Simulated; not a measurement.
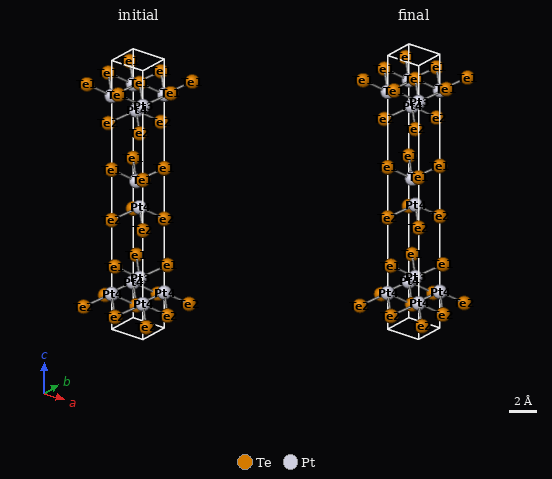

The structure of solid TePt (set up in R-3m) before (left) and after (right) a relaxation, at one scale.

A ball-and-stick model of the conventional cell (3 times the calculation's cell), seen slightly off an axis. Lengths and directions refer to the drawn axes.

All numbers below come from an electronic-structure code, DFT PBE, scalar-relativistic, plane waves, PAW.

The input:
```yaml
crystal:
  lattice:
    - [2.0327931442, 1.173633669, 7.0839369521]
    - [-2.0327931442, 1.173633669, 7.0839369521]
    - [0.0, -2.347267338, 7.0839369521]
  atoms:
    - { symbol: Te, position: [0.5939648868, 0.5939648868, 0.5939648868] }
    - { symbol: Te, position: [0.4060351132, 0.4060351132, 0.4060351132] }
    - { symbol: Pt, position: [0.8686150294, 0.8686150294, 0.8686150294] }
    - { symbol: Pt, position: [0.1313849706, 0.1313849706, 0.1313849706] }
basis:
  ecutwfc: 420
kpoints:
  mp_grid: { grid: [12, 12, 12] }
hamiltonian:
  xc: pbe
scf:
  occupations: { method: gaussian, width: 0.1 }
output:
  forces: true
  stress: true
  eigenvalues: true
relax:
  adjacent_minimum: "off"
  f_tol: 0.01
  max_steps: 30
  cell: { stress_tol: 0.1, fix: [volume] }
```

Launched with:
```bash
dft run input.yaml --threads 1 --pin off --max-ram 2560MiB --backend cpu --events-out ev --progress --plain --runs-dir out
```

Q: Summarise the run.

A: The run was cut off at its time limit before it had confirmed the relaxation, so the last structure need not be the relaxed one. The largest moves relative to the cell, 0.047 Å, are those of Te1 and Te2. Te2 goes along +c. By element the largest moves are Te 0.047 Å, Pt 0.017 Å. The drawn cell changes at constant volume: a = b 4.066 → 4.029 Å (−0.9 %), c 21.252 → 21.644 Å (+1.8 %). Among the contacts that change: Te1–Pt3 2.658 → 2.636 Å. The space group stays R-3m (No. 166). Over 2 accepted moves (3 points after the start) the energy falls by 5.1 meV per atom. The largest force component goes from 0.31 to 0.033 eV/Å. Pressure: −3.79 GPa at the start and −1.61 GPa at the end. The line search rejected the trial step at point 1 of the run, counted from 0. Cost: 3 min on 1 thread of Arm Neoverse V1, on a shared host, peak memory 0.76 GiB.
